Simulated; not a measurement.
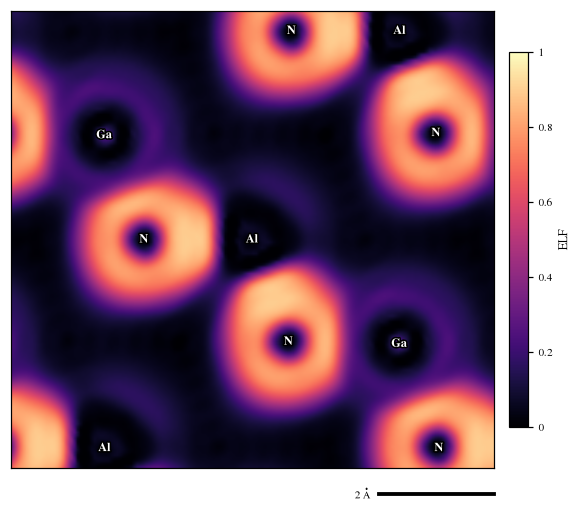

Figure 1: AlGa₃N₄. Electron localisation function on the (001) plane of the calculation cell.

Space group P-43m; a cell that goes back to a database of computed crystals (as listed there, or changed since), not necessarily the ambient phase.

Level of theory: DFT PBEsol, scalar-relativistic, plane waves, PAW.

Describe what can be read from this map.

Answer. The plane passes through Al, Ga and N nuclei.
Al–N (1.90 Å): the ELF peaks at about 0.90 between the atoms (a polar covalent bond).
Ga–N (1.95 Å): the ELF peaks at about 0.85 in the valence shell of N, 0.7 Å from its nucleus, and is about 0.50 at the midpoint.

Timing: a run of the PBEsol single point behind this (32 atoms in its input) took 6.8 s of wall time on 4 threads of Arm Neoverse V1, with a peak memory of 0.86 GiB. The host was shared, so the time is rough. The program was a development build.
